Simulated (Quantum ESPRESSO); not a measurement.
Electronic-structure run, with input and output: Ge (part 3 of 4)

The same run, continued: Ge (P6₃mc, 4 atoms in the cell); Kohn-Sham DFT of a periodic cell, r2SCAN, SG15 PBE 1.2, no spin polarisation (Quantum ESPRESSO 7.5); cutoff 952.4 eV, 8×8×3 k-mesh, fermi-dirac of 0.05 eV. The structure derives from a Materials Project entry.

Geometry of the input (Å; fractional positions):
```
4.0504  0.0000  0.0000
-2.0252  3.5078  0.0000
0.0000  0.0000  10.9934
Ge 0.6667  0.3333  0.4148
Ge 0.3333  0.6667  0.9148
Ge 0.0000  0.0000  0.4775
Ge 0.0000  0.0000  0.9775
```

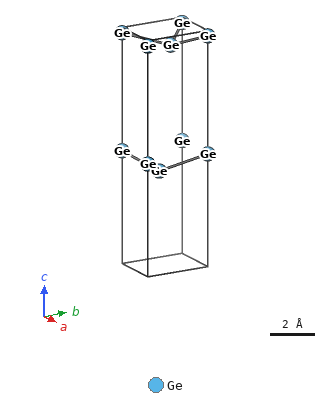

The structure as given in the input (ball-and-stick view of the cell of the calculation, seen slightly off an axis). An atom can appear more than once, as a periodic image.

What the program printed, continued:
```
   -20.2403 -20.2403 -20.2204 -20.2204 -20.1771 -20.1771 -20.1075 -20.1075
   -20.0775 -20.0775 -20.0161 -20.0160 -19.9834 -19.9834 -19.9757 -19.9757
   -19.8944 -19.8944 -19.8406 -19.8406  -6.5778  -6.5641  -2.2120  -2.2070
     1.6827   1.6892   2.1769   2.4082   5.8368   5.9092   7.1069   7.2268
     8.9329   9.5024  10.0607  10.2231  10.8205  11.2204

          k = 0.2613 0.4526 0.0000 ( 10424 PWs)   bands (ev):

   -20.2549 -20.2549 -20.2121 -20.2121 -20.1905 -20.1904 -20.0967 -20.0967
   -20.0469 -20.0469 -20.0276 -20.0276 -19.9936 -19.9936 -19.9687 -19.9686
   -19.9206 -19.9206 -19.8169 -19.8169  -5.8018  -5.7777  -3.3547  -3.3458
     0.7472   0.7580   2.7802   3.2117   5.0597   5.1732   8.7974   8.8921
     8.9284   9.4657   9.6589   9.8765  10.5383  12.0966

          k = 0.2613 0.4526 0.1284 ( 10412 PWs)   bands (ev):

   -20.2549 -20.2549 -20.2121 -20.2121 -20.1905 -20.1904 -20.0967 -20.0967
   -20.0469 -20.0469 -20.0276 -20.0276 -19.9936 -19.9936 -19.9686 -19.9686
   -19.9206 -19.9206 -19.8169 -19.8169  -5.7958  -5.7838  -3.3524  -3.3480
     0.7495   0.7549   2.8788   3.0935   5.0938   5.1513   8.7733   8.7764
     9.2046   9.4772   9.5955   9.8155  10.7035  11.5430

          k = 0.2613 0.4526-0.1284 ( 10412 PWs)   bands (ev):

   -20.2549 -20.2549 -20.2121 -20.2121 -20.1905 -20.1904 -20.0967 -20.0967
   -20.0469 -20.0469 -20.0276 -20.0276 -19.9936 -19.9936 -19.9686 -19.9686
   -19.9206 -19.9206 -19.8169 -19.8169  -5.7958  -5.7838  -3.3524  -3.3480
     0.7495   0.7549   2.8788   3.0935   5.0938   5.1513   8.7733   8.7764
     9.2046   9.4772   9.5955   9.8155  10.7035  11.5430

          k = 0.2613 0.6034 0.0000 ( 10424 PWs)   bands (ev):

   -20.2608 -20.2608 -20.2055 -20.2054 -20.1986 -20.1986 -20.0883 -20.0883
   -20.0465 -20.0464 -20.0136 -20.0136 -20.0063 -20.0063 -19.9595 -19.9595
   -19.9400 -19.9400 -19.8077 -19.8076  -5.0929  -5.0795  -4.1871  -4.1835
     0.3993   0.4084   3.4985   3.7126   4.4398   4.4928   9.0051   9.0378
     9.1680   9.2641  10.3617  10.6751  11.5633  11.6821

          k = 0.2613 0.6034 0.1284 ( 10454 PWs)   bands (ev):

   -20.2609 -20.2608 -20.2055 -20.2054 -20.1986 -20.1986 -20.0883 -20.0883
   -20.0465 -20.0464 -20.0136 -20.0136 -20.0063 -20.0063 -19.9595 -19.9595
   -19.9400 -19.9400 -19.8077 -19.8076  -5.0895  -5.0828  -4.1863  -4.1845
     0.4011   0.4057   3.5638   3.6741   4.4358   4.4576   8.8930   8.9531
     9.1893   9.1933  10.8052  11.1625  11.5864  11.7053

          k = 0.2613 0.6034-0.1284 ( 10454 PWs)   bands (ev):

   -20.2609 -20.2608 -20.2055 -20.2054 -20.1986 -20.1986 -20.0883 -20.0883
   -20.0465 -20.0464 -20.0136 -20.0136 -20.0063 -20.0063 -19.9595 -19.9595
   -19.9400 -19.9400 -19.8077 -19.8076  -5.0895  -5.0828  -4.1863  -4.1845
     0.4011   0.4057   3.5638   3.6741   4.4358   4.4576   8.8930   8.9531
     9.1893   9.1933  10.8052  11.1625  11.5864  11.7053

          k = 0.2613-0.4526 0.0000 ( 10424 PWs)   bands (ev):

   -20.2549 -20.2549 -20.2121 -20.2121 -20.1905 -20.1904 -20.0967 -20.0967
   -20.0469 -20.0469 -20.0276 -20.0276 -19.9936 -19.9936 -19.9687 -19.9686
   -19.9206 -19.9206 -19.8169 -19.8169  -5.8018  -5.7777  -3.3547  -3.3458
     0.7472   0.7580   2.7802   3.2117   5.0597   5.1732   8.7974   8.8921
     8.9284   9.4657   9.6589   9.8765  10.5383  12.1010

          k = 0.2613-0.4526 0.1284 ( 10412 PWs)   bands (ev):

   -20.2549 -20.2549 -20.2121 -20.2121 -20.1905 -20.1904 -20.0967 -20.0967
   -20.0469 -20.0469 -20.0276 -20.0276 -19.9936 -19.9936 -19.9686 -19.9686
   -19.9206 -19.9206 -19.8169 -19.8169  -5.7958  -5.7838  -3.3524  -3.3480
     0.7495   0.7549   2.8788   3.0935   5.0938   5.1513   8.7733   8.7764
     9.2046   9.4772   9.5955   9.8155  10.7035  11.5430

          k = 0.2613-0.4526-0.1284 ( 10412 PWs)   bands (ev):

   -20.2549 -20.2549 -20.2121 -20.2121 -20.1905 -20.1904 -20.0967 -20.0967
   -20.0469 -20.0469 -20.0276 -20.0276 -19.9936 -19.9936 -19.9686 -19.9686
   -19.9206 -19.9206 -19.8169 -19.8169  -5.7958  -5.7838  -3.3524  -3.3480
     0.7495   0.7549   2.8788   3.0935   5.0938   5.1513   8.7733   8.7764
     9.2046   9.4772   9.5955   9.8155  10.7035  11.5430

          k = 0.2613-0.3017 0.0000 ( 10425 PWs)   bands (ev):

   -20.2403 -20.2403 -20.2204 -20.2204 -20.1771 -20.1770 -20.1075 -20.1075
   -20.0775 -20.0775 -20.0161 -20.0160 -19.9834 -19.9834 -19.9757 -19.9756
   -19.8944 -19.8944 -19.8406 -19.8406  -6.5846  -6.5572  -2.2146  -2.2046
     1.6780   1.6907   2.0762   2.5419   5.7807   5.9245   7.0284   7.2687
     8.6933   9.7482  10.0354  10.3729  10.7973  11.9984

          k = 0.2613-0.3017 0.1284 ( 10411 PWs)   bands (ev):

   -20.2403 -20.2403 -20.2204 -20.2204 -20.1771 -20.1771 -20.1075 -20.1075
   -20.0775 -20.0775 -20.0161 -20.0160 -19.9834 -19.9834 -19.9757 -19.9757
   -19.8944 -19.8944 -19.8406 -19.8406  -6.5778  -6.5641  -2.2120  -2.2070
     1.6827   1.6892   2.1769   2.4082   5.8368   5.9092   7.1069   7.2268
     8.9329   9.5024  10.0607  10.2231  10.8205  11.2204

          k = 0.2613-0.3017-0.1284 ( 10411 PWs)   bands (ev):

   -20.2403 -20.2403 -20.2204 -20.2204 -20.1771 -20.1771 -20.1075 -20.1075
   -20.0775 -20.0775 -20.0161 -20.0160 -19.9834 -19.9834 -19.9757 -19.9757
   -19.8944 -19.8944 -19.8406 -19.8406  -6.5778  -6.5641  -2.2120  -2.2070
     1.6826   1.6893   2.1769   2.4082   5.8368   5.9092   7.1069   7.2268
     8.9329   9.5024  10.0607  10.2231  10.8204  11.2204

          k = 0.2613-0.1509 0.0000 ( 10412 PWs)   bands (ev):

   -20.2269 -20.2269 -20.2252 -20.2252 -20.1653 -20.1652 -20.1105 -20.1104
   -20.0996 -20.0996 -20.0221 -20.0221 -19.9717 -19.9717 -19.9716 -19.9716
   -19.8813 -19.8813 -19.8631 -19.8631  -7.0838  -7.0550  -1.2347  -1.2002
     1.6541   2.1288   2.5758   2.5993   5.9248   5.9844   6.2187   7.0092
     8.8176   9.8589  10.1220  10.2313  10.5244  11.1546

          k = 0.2613-0.1509 0.1284 ( 10425 PWs)   bands (ev):

   -20.2269 -20.2269 -20.2252 -20.2252 -20.1653 -20.1652 -20.1105 -20.1104
   -20.0996 -20.0996 -20.0221 -20.0221 -19.9717 -19.9717 -19.9716 -19.9716
   -19.8813 -19.8813 -19.8631 -19.8631  -7.0767  -7.0623  -1.2256  -1.2083
     1.7570   1.9920   2.5817   2.5934   5.9275   5.9550   6.4928   6.8810
     8.9557   9.4697  10.1497  10.2044  10.5609  10.7318

          k = 0.2613-0.1509-0.1284 ( 10425 PWs)   bands (ev):

   -20.2269 -20.2269 -20.2252 -20.2252 -20.1653 -20.1652 -20.1105 -20.1104
   -20.0996 -20.0996 -20.0221 -20.0221 -19.9717 -19.9717 -19.9716 -19.9716
   -19.8813 -19.8813 -19.8631 -19.8631  -7.0767  -7.0623  -1.2256  -1.2083
     1.7570   1.9920   2.5817   2.5934   5.9275   5.9549   6.4928   6.8810
     8.9557   9.4697  10.1497  10.2044  10.5609  10.7318

          k = 0.2613-0.0000 0.0000 ( 10412 PWs)   bands (ev):

   -20.2276 -20.2276 -20.2210 -20.2210 -20.1601 -20.1600 -20.1193 -20.1193
   -20.0948 -20.0948 -20.0323 -20.0323 -19.9675 -19.9675 -19.9650 -19.9649
   -19.8878 -19.8878 -19.8638 -19.8638  -7.2537  -7.2244  -0.7944  -0.7264
     1.6672   2.1244   2.4929   2.5056   6.1144   6.8759   6.9469   6.9506
     7.8734   8.4903  10.0318  10.1971  10.2010  11.0176

          k = 0.2613-0.0000 0.1284 ( 10409 PWs)   bands (ev):

   -20.2276 -20.2276 -20.2210 -20.2210 -20.1601 -20.1600 -20.1193 -20.1193
   -20.0948 -20.0948 -20.0323 -20.0323 -19.9675 -19.9675 -19.9650 -19.9649
   -19.8878 -19.8878 -19.8638 -19.8638  -7.2464  -7.2318  -0.7763  -0.7423
     1.7635   1.9891   2.4963   2.5029   6.3731   6.7465   6.9566   6.9673
     7.9567   8.2724  10.0910  10.1623  10.2107  10.4836

          k = 0.2613-0.0000-0.1284 ( 10409 PWs)   bands (ev):

   -20.2276 -20.2276 -20.2210 -20.2210 -20.1601 -20.1600 -20.1193 -20.1193
   -20.0948 -20.0948 -20.0323 -20.0323 -19.9675 -19.9675 -19.9650 -19.9649
   -19.8878 -19.8878 -19.8638 -19.8638  -7.2464  -7.2318  -0.7763  -0.7423
     1.7635   1.9891   2.4963   2.5029   6.3731   6.7465   6.9566   6.9673
     7.9567   8.2724  10.0910  10.1623  10.2107  10.4836

          k = 0.3919 0.2263 0.0000 ( 10448 PWs)   bands (ev):

   -20.2337 -20.2337 -20.2244 -20.2243 -20.1838 -20.1837 -20.0985 -20.0984
   -20.0979 -20.0978 -20.0003 -20.0003 -19.9864 -19.9863 -19.9750 -19.9749
   -19.8838 -19.8838 -19.8476 -19.8476  -6.2889  -6.2634  -2.8400  -2.8222
     2.1068   2.1322   2.2006   2.6142   5.2065   5.3603   6.0851   6.2746
     8.9292  10.8159  10.9684  11.3593  11.3694  12.0634

          k = 0.3919 0.2263 0.1284 ( 10426 PWs)   bands (ev):

   -20.2337 -20.2337 -20.2244 -20.2243 -20.1838 -20.1837 -20.0985 -20.0985
   -20.0979 -20.0979 -20.0003 -20.0003 -19.9863 -19.9863 -19.9750 -19.9749
   -19.8838 -19.8838 -19.8476 -19.8476  -6.2826  -6.2698  -2.8356  -2.8266
     2.1131   2.1258   2.2956   2.5016   5.2308   5.3076   6.1612   6.2490
     9.2615  10.1256  11.0600  11.2550  11.7479  11.9657

          k = 0.3919 0.2263-0.1284 ( 10426 PWs)   bands (ev):

   -20.2337 -20.2337 -20.2244 -20.2243 -20.1838 -20.1837 -20.0985 -20.0985
   -20.0979 -20.0979 -20.0003 -20.0003 -19.9863 -19.9863 -19.9749 -19.9749
   -19.8838 -19.8838 -19.8476 -19.8476  -6.2826  -6.2698  -2.8356  -2.8266
     2.1131   2.1258   2.2956   2.5016   5.2308   5.3076   6.1612   6.2490
     9.2615  10.1256  11.0600  11.2550  11.7479  11.9657

          k = 0.3919 0.3771 0.0000 ( 10430 PWs)   bands (ev):

   -20.2472 -20.2472 -20.2139 -20.2138 -20.1928 -20.1928 -20.0962 -20.0961
   -20.0802 -20.0802 -20.0039 -20.0039 -19.9929 -19.9929 -19.9667 -19.9667
   -19.9080 -19.9080 -19.8268 -19.8268  -5.7446  -5.7241  -3.5569  -3.5433
     1.2495   1.2682   2.8084   3.1415   4.8559   5.0553   6.9621   7.0451
     9.3477   9.8765  10.1892  11.0092  11.8481  12.2786

          k = 0.3919 0.3771 0.1284 ( 10428 PWs)   bands (ev):

   -20.2472 -20.2472 -20.2139 -20.2138 -20.1928 -20.1928 -20.0962 -20.0962
   -20.0802 -20.0802 -20.0039 -20.0039 -19.9929 -19.9929 -19.9667 -19.9667
   -19.9080 -19.9080 -19.8268 -19.8268  -5.7395  -5.7293  -3.5535  -3.5467
     1.2539   1.2633   2.8896   3.0568   4.8903   4.9924   6.9942   7.0335
     9.5036   9.7138  10.4346  11.1857  11.6784  12.2325

          k = 0.3919 0.3771-0.1284 ( 10428 PWs)   bands (ev):

   -20.2472 -20.2472 -20.2139 -20.2138 -20.1928 -20.1928 -20.0962 -20.0962
   -20.0802 -20.0802 -20.0039 -20.0039 -19.9929 -19.9929 -19.9667 -19.9667
   -19.9080 -19.9080 -19.8268 -19.8268  -5.7395  -5.7293  -3.5535  -3.5467
     1.2539   1.2633   2.8896   3.0568   4.8903   4.9924   6.9942   7.0335
     9.5036   9.7138  10.4346  11.1857  11.6784  12.2325

          k = 0.3919 0.5280 0.0000 ( 10424 PWs)   bands (ev):

   -20.2608 -20.2608 -20.2055 -20.2054 -20.1986 -20.1986 -20.0883 -20.0883
   -20.0465 -20.0464 -20.0136 -20.0136 -20.0063 -20.0063 -19.9595 -19.9595
   -19.9400 -19.9400 -19.8077 -19.8076  -5.0929  -5.0795  -4.1871  -4.1835
     0.3993   0.4084   3.4985   3.7126   4.4398   4.4928   9.0051   9.0378
     9.1680   9.2641  10.3617  10.6751  11.5633  11.6821

          k = 0.3919 0.5280 0.1284 ( 10454 PWs)   bands (ev):

   -20.2608 -20.2608 -20.2055 -20.2054 -20.1986 -20.1986 -20.0883 -20.0883
   -20.0465 -20.0464 -20.0136 -20.0136 -20.0063 -20.0063 -19.9595 -19.9595
   -19.9400 -19.9400 -19.8077 -19.8076  -5.0895  -5.0828  -4.1863  -4.1845
     0.4011   0.4057   3.5638   3.6741   4.4358   4.4576   8.8930   8.9531
     9.1893   9.1933  10.8052  11.1625  11.5864  11.7053

          k = 0.3919 0.5280-0.1284 ( 10454 PWs)   bands (ev):

   -20.2608 -20.2608 -20.2055 -20.2054 -20.1986 -20.1986 -20.0883 -20.0883
   -20.0465 -20.0464 -20.0136 -20.0136 -20.0063 -20.0063 -19.9595 -19.9595
   -19.9400 -19.9400 -19.8077 -19.8076  -5.0895  -5.0828  -4.1863  -4.1845
     0.4011   0.4057   3.5638   3.6741   4.4358   4.4576   8.8930   8.9531
     9.1893   9.1933  10.8052  11.1625  11.5864  11.7053

          k = 0.3919 0.6789 0.0000 ( 10424 PWs)   bands (ev):

   -20.2608 -20.2608 -20.2055 -20.2054 -20.1986 -20.1986 -20.0883 -20.0883
   -20.0465 -20.0464 -20.0136 -20.0136 -20.0063 -20.0063 -19.9595 -19.9595
   -19.9400 -19.9400 -19.8077 -19.8076  -5.0929  -5.0795  -4.1871  -4.1835
     0.3993   0.4084   3.4985   3.7126   4.4398   4.4928   9.0051   9.0378
     9.1680   9.2641  10.3617  10.6751  11.5633  11.6821

          k = 0.3919 0.6789 0.1284 ( 10454 PWs)   bands (ev):

   -20.2609 -20.2608 -20.2055 -20.2054 -20.1986 -20.1986 -20.0883 -20.0883
   -20.0465 -20.0464 -20.0136 -20.0136 -20.0063 -20.0063 -19.9595 -19.9595
   -19.9400 -19.9400 -19.8077 -19.8076  -5.0895  -5.0828  -4.1863  -4.1845
     0.4011   0.4057   3.5638   3.6741   4.4358   4.4576   8.8930   8.9531
     9.1893   9.1933  10.8052  11.1625  11.5864  11.7053

          k = 0.3919 0.6789-0.1284 ( 10454 PWs)   bands (ev):

   -20.2609 -20.2608 -20.2055 -20.2054 -20.1986 -20.1986 -20.0883 -20.0883
   -20.0465 -20.0464 -20.0136 -20.0136 -20.0063 -20.0063 -19.9595 -19.9595
   -19.9400 -19.9400 -19.8077 -19.8076  -5.0895  -5.0828  -4.1863  -4.1845
     0.4011   0.4057   3.5638   3.6741   4.4358   4.4576   8.8930   8.9531
     9.1893   9.1933  10.8052  11.1625  11.5864  11.7053

          k = 0.3919-0.3771 0.0000 ( 10430 PWs)   bands (ev):

   -20.2472 -20.2472 -20.2139 -20.2138 -20.1928 -20.1928 -20.0962 -20.0961
   -20.0802 -20.0802 -20.0039 -20.0039 -19.9929 -19.9929 -19.9667 -19.9667
   -19.9080 -19.9080 -19.8268 -19.8268  -5.7446  -5.7241  -3.5569  -3.5433
     1.2495   1.2682   2.8084   3.1415   4.8559   5.0553   6.9621   7.0451
     9.3477   9.8765  10.1892  11.0092  11.8481  12.2787

          k = 0.3919-0.3771 0.1284 ( 10428 PWs)   bands (ev):

   -20.2472 -20.2472 -20.2139 -20.2138 -20.1928 -20.1928 -20.0962 -20.0962
   -20.0802 -20.0802 -20.0039 -20.0039 -19.9929 -19.9929 -19.9667 -19.9667
   -19.9080 -19.9080 -19.8268 -19.8268  -5.7395  -5.7293  -3.5535  -3.5467
     1.2539   1.2633   2.8896   3.0568   4.8903   4.9924   6.9942   7.0335
     9.5036   9.7138  10.4346  11.1857  11.6784  12.2326

          k = 0.3919-0.3771-0.1284 ( 10428 PWs)   bands (ev):

   -20.2472 -20.2472 -20.2139 -20.2138 -20.1928 -20.1928 -20.0962 -20.0962
   -20.0802 -20.0802 -20.0039 -20.0039 -19.9929 -19.9929 -19.9667 -19.9667
   -19.9080 -19.9080 -19.8268 -19.8268  -5.7395  -5.7293  -3.5535  -3.5467
     1.2539   1.2633   2.8896   3.0568   4.8903   4.9924   6.9942   7.0335
     9.5036   9.7138  10.4346  11.1857  11.6784  12.2325

          k = 0.3919-0.2263 0.0000 ( 10448 PWs)   bands (ev):

   -20.2337 -20.2337 -20.2244 -20.2243 -20.1838 -20.1837 -20.0985 -20.0984
   -20.0979 -20.0978 -20.0003 -20.0003 -19.9864 -19.9863 -19.9750 -19.9749
   -19.8838 -19.8838 -19.8476 -19.8476  -6.2889  -6.2634  -2.8400  -2.8222
     2.1068   2.1322   2.2006   2.6142   5.2065   5.3603   6.0851   6.2746
     8.9292  10.8159  10.9684  11.3593  11.3694  12.0633

          k = 0.3919-0.2263 0.1284 ( 10426 PWs)   bands (ev):

   -20.2337 -20.2337 -20.2244 -20.2243 -20.1838 -20.1837 -20.0985 -20.0985
   -20.0979 -20.0979 -20.0003 -20.0003 -19.9863 -19.9863 -19.9749 -19.9749
   -19.8838 -19.8838 -19.8476 -19.8476  -6.2826  -6.2698  -2.8356  -2.8266
     2.1131   2.1258   2.2956   2.5016   5.2308   5.3076   6.1612   6.2490
     9.2615  10.1256  11.0600  11.2550  11.7479  11.9657

          k = 0.3919-0.2263-0.1284 ( 10426 PWs)   bands (ev):

   -20.2337 -20.2337 -20.2244 -20.2243 -20.1838 -20.1837 -20.0985 -20.0985
   -20.0979 -20.0979 -20.0003 -20.0003 -19.9863 -19.9863 -19.9749 -19.9749
   -19.8838 -19.8838 -19.8476 -19.8476  -6.2826  -6.2698  -2.8356  -2.8266
     2.1131   2.1258   2.2956   2.5016   5.2308   5.3076   6.1612   6.2490
     9.2615  10.1256  11.0600  11.2550  11.7479  11.9657

          k = 0.3919-0.0754 0.0000 ( 10425 PWs)   bands (ev):
```

Cost: the r2SCAN band structure behind this (4 atoms in its input) took 43 min on 2 MPI ranks of Arm Neoverse V1. The host was shared with other jobs, which can slow a run.
